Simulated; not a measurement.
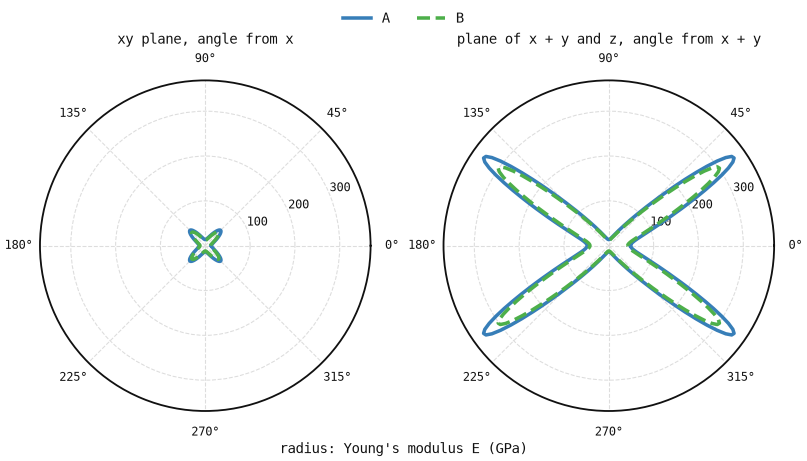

The figure compares two calculations of the directional Young's modulus. The first is for AlCu₃, space group Fm-3m (No. 225).

Structure:
```
CELL_PARAMETERS angstrom
0.00000 2.82914 2.82914
2.82914 0.00000 2.82914
2.82914 2.82914 0.00000
ATOMIC_POSITIONS crystal
Al 0.00000 0.00000 0.00000
Cu 0.50000 0.50000 0.50000
Cu 0.25000 0.25000 0.25000
Cu 0.75000 0.75000 0.75000
```

Method: elastic stress-strain coefficients at zero temperature from small strains of the given cell, Voigt order xx yy zz yz xz xy, Cartesian axes of the cell vectors; plane waves with PAW datasets, Γ-centred k mesh. Level: PBEsol, no spin polarisation.

- wave cutoff: 420 eV
- k mesh: 14×14×14
- occupations: Fermi–Dirac
- smearing width: 0.15 eV
- ions: relaxed
- strain amplitude: 0.005

In the second, the cell is expanded by 3.9 % in volume, to 11.77 Å³/atom. The second calculation uses k mesh 12×12×12.

Which of A and B is the second calculation, and what did the change do?

B. The bulk modulus falls from 196.7 to 165.2 GPa (−16 %), the shear modulus falls from 48.6 to 43.3 GPa (−11 %), the least Young's modulus over all directions falls from 13.5 to 11.8 GPa (−13 %) and the largest falls from 341.4 to 301.6 GPa (−12 %). The shift of the bulk modulus amounts to a pressure derivative K′ = −d ln K/d ln V of 4.51.

For both, limits of the calculation: metal sensitive to the k mesh.

Of two timed runs behind this (PBEsol elastic-constant; inputs of 4 atoms), the shorter took 5.2 min of wall time and the longer 7.5 min, on one thread of AMD EPYC 7R43 (Zen 3). Launch command: `dft run input.yaml --threads 1 --pin off --max-ram 3072MiB --backend cpu --events-out ev --progress --plain --runs-dir out`. The hosts were shared, and the program was a development build.
